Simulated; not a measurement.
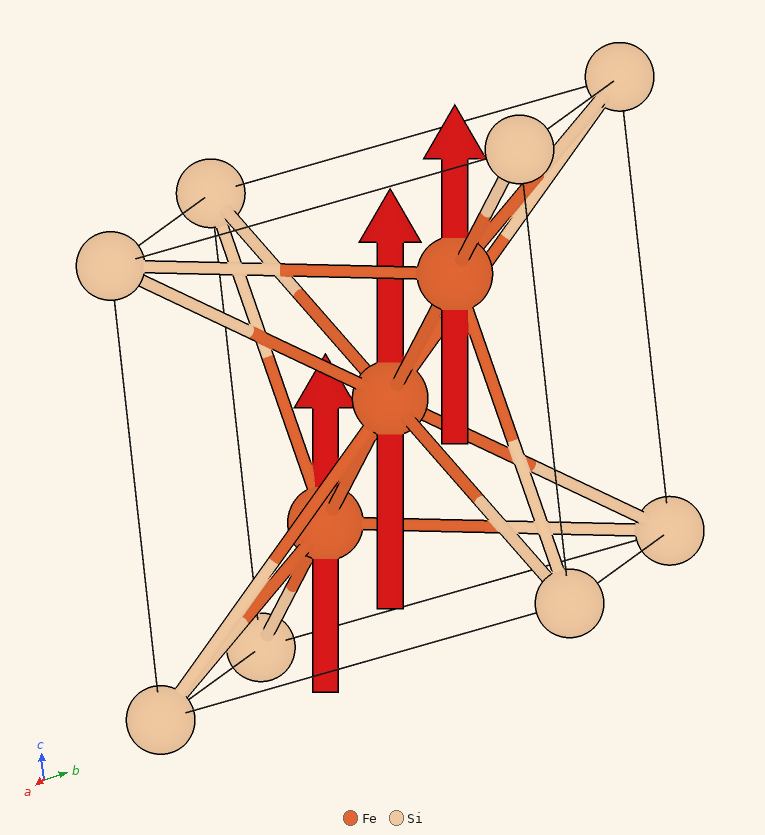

This ball-and-stick model is shown slightly off an axis. One simulation cell is framed, with atoms on its boundary repeated. Arrows are the site magnetic moments above 0.25 μB (those induced on non-metal atoms are left out); longer means larger, and red and blue are up and down (without spin-orbit coupling the axis itself is arbitrary).

This is the state reached for Fe3Si. Results below were computed with an electronic-structure code, DFT PBE, scalar-relativistic, plane waves, PAW; the settings were a plane-wave cutoff of 420 eV, 14×14×14 k-mesh, Gaussian smearing of 0.1 eV, collinear spins.

Read the magnetic state from the picture.

Ferromagnetic (within this cell). Site moments: 3 Fe +1.3 to +2.5 μB. The net spin moment of the whole cell is 5.0 μB.

Provenance: a structure as deposited in the Crystallography Open Database. This is the structure after a relaxation with the program, DFT PBE, scalar-relativistic, plane waves, PAW.

Time and hardware: the PBE cell relaxation behind this (4 atoms in its input) took 2.1 min on one thread of Arm Neoverse V2. Launch command: `dft run input.yaml --threads 1 --pin off --max-ram 2560MiB --backend cpu --events-out ev --progress --plain --runs-dir out`. The host was shared, and the program was a development build.
